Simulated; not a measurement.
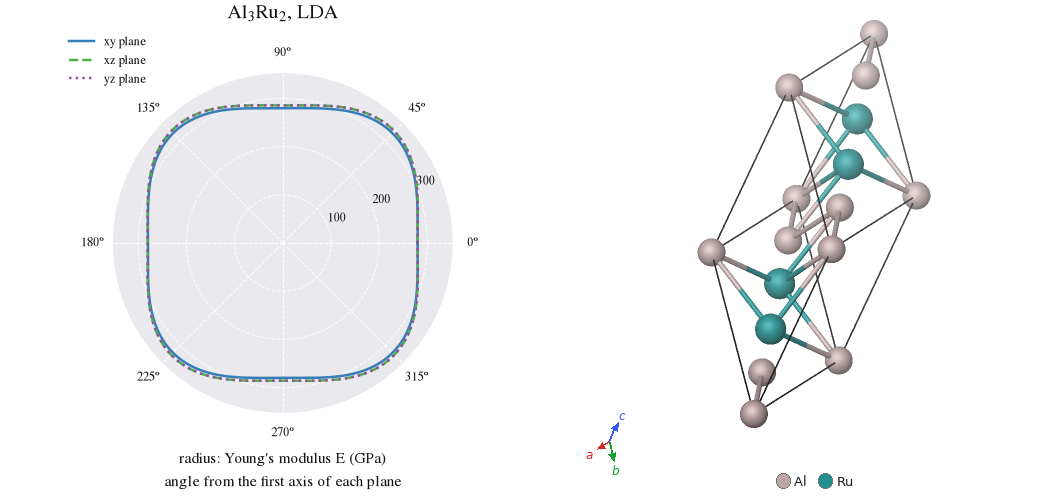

How it was computed, with an electronic-structure code: elastic stress-strain coefficients at zero temperature from small strains of the given cell, Voigt order xx yy zz yz xz xy, Cartesian axes of the cell vectors; plane waves with PAW datasets, Γ-centred k mesh. Level: LDA, no spin polarisation.

wave cutoff 420 eV; k mesh 16×16×16; occupations Fermi–Dirac; smearing width 0.15 eV; ions clamped; strain amplitude 0.005.

Structure:
```
CELL_PARAMETERS angstrom
-1.52475 1.52475 7.07857
1.52475 -1.52475 7.07857
1.52475 1.52475 -7.07857
ATOMIC_POSITIONS crystal
Al 0.00000 0.00000 0.00000
Al 0.80621 0.80621 0.00000
Al 0.19379 0.19379 0.00000
Ru 0.60555 0.60555 0.00000
Ru 0.39445 0.39445 0.00000
```

**Figure.** Young's modulus as a function of direction in the xy, xz and yz planes for Al₃Ru₂, space group I4/mmm (No. 139). The cell is drawn beside the plot.

Over all directions E runs from 280 to 344 GPa, a ratio of 1.23. E is 280 GPa along x, 280 GPa along y and 285 GPa along z, and 344 GPa along the body diagonal x + y + z. The Hill averages are K = 206 GPa and G = 128 GPa with the ions clamped, Poisson's ratio 0.24; K/G = 1.62.

Keep in mind: metal sensitive to the k mesh.
